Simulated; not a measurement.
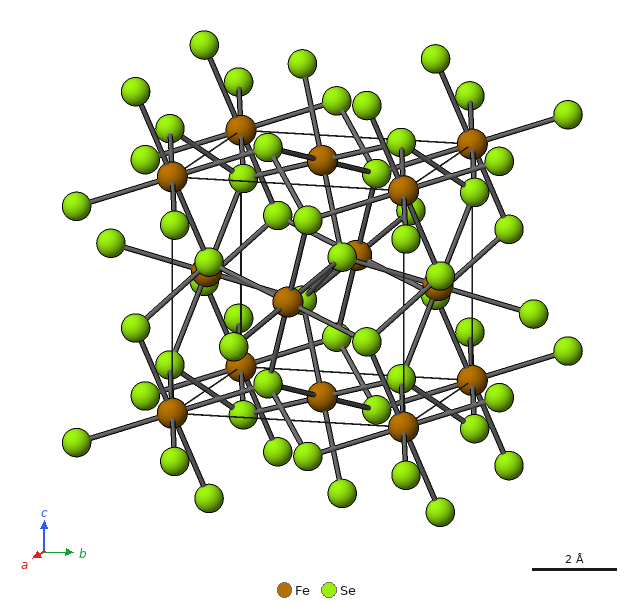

The image is a ball-and-stick drawing of a crystal, viewed slightly off an axis. Thin lines show the conventional unit cell, with boundary atoms drawn in all their periodic places. Atoms outside the box are added where they are bonded to one inside.

FeSe2, pyrite, space group Pa-3 (No. 205), a = 5.770 Å, b = 5.770 Å, c = 5.770 Å, α = 90.00°, β = 90.00°, γ = 90.00°. The cell started as a structure listed in the Materials Project. Earlier steps of the study may have refined or changed the cell and positions. It was run through an electronic-structure code as a DFT input.

This one geometry was computed with an electronic-structure code (DFT, plane waves, PAW) at five levels of theory: HSE06, r2SCAN, PBE, PBE with spin-orbit coupling and PBE0. It was relaxed beforehand with r2SCAN.

Question: How does the band gap change with the level of theory?

Answer: PBE with spin-orbit coupling: a gap of 0.20 eV, indirect; PBE: a gap of 0.20 eV, indirect; r2SCAN: a gap of 0.46 eV, indirect, though the smallest direct gap is only 5 meV larger; HSE06: a gap of 1.59 eV, direct; PBE0: a gap of 2.30 eV, direct.

Question: Collect the results in a table.

Answer:
| level | cutoff (eV) | k-mesh of the run's cell | gap (eV) | pressure (GPa) |
| --- | --- | --- | --- | --- |
| HSE06 | 420 | 4×4×4 | 1.59 | 0.1 |
| r2SCAN | 500 | 4×4×4 | 0.46 | 0.0 |
| PBE | 420 | 4×4×4 | 0.20 | 0.9 |
| PBE with spin-orbit coupling | 420 | 4×4×4 | 0.20 | 1.0 |
| PBE0 | 420 | 4×4×4 | 2.30 | 0.2 |

Gaps are taken on the k-mesh, the band path or extra points of each run.

Timing: 5 timed runs behind this (inputs of 12 atoms) took 31 s to 4.1 min of wall time each (median 36 s), on one NVIDIA H100 GPU, with 2 threads of AMD EPYC 7R13 (Zen 3). Among them: r2SCAN single point, 31 s; PBE band structure, 31 s; HSE06 single point, 4 min; PBE0 single point, 4.1 min. The times give a sense of scale, and aren't a controlled comparison. The hosts were shared with other jobs. The program was a development build.
